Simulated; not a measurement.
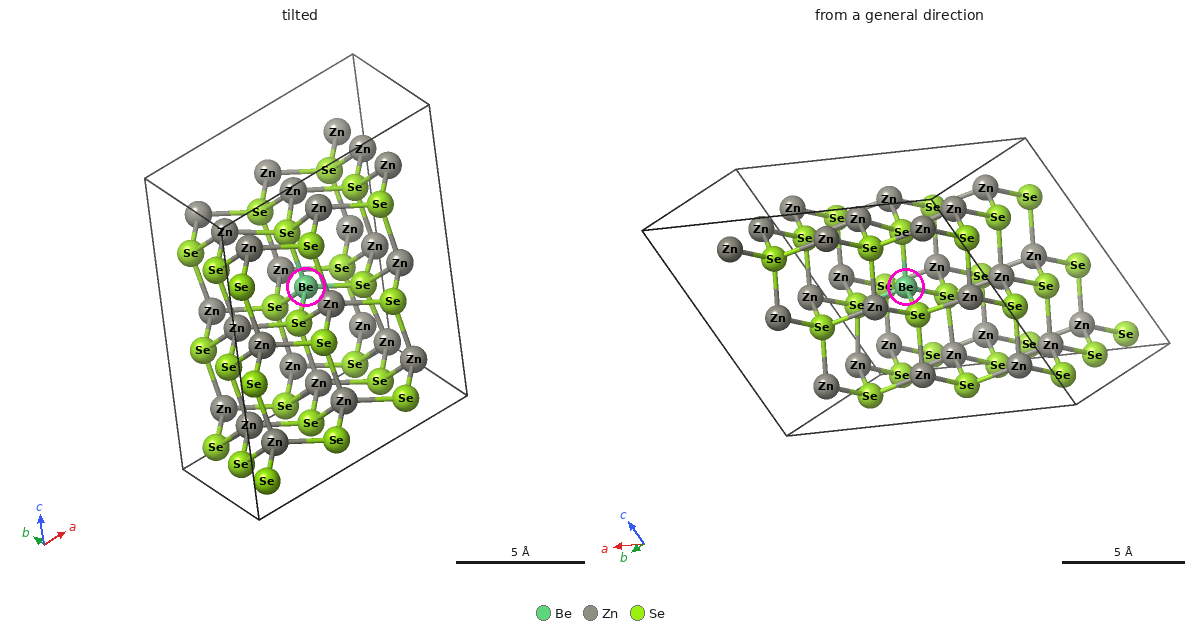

Ball-and-stick drawing of the structure, looking slightly off an axis and from a general direction. Atoms at the boundary of the supercell (the box) are drawn once for each face, edge or corner they touch. The host is ZnSe, in a cell of 54 sites, and the cell is neutral. A ring marks the defect's site.

Spot the defect.

Answer. Beryllium on a zinc site (a substitutional impurity). It is bonded to four Se in a tetrahedral arrangement at about 2.3 Å.

The atoms were relaxed in the host's cell with the program, DFT PBE, scalar-relativistic, plane waves, PAW.

Run time: the PBE relaxation behind this (54 atoms in its input) took 2.1 min of wall time on 8 threads of Arm Neoverse V1, with a peak memory of 7.4 GiB. The machine was shared, and the program was a development build.
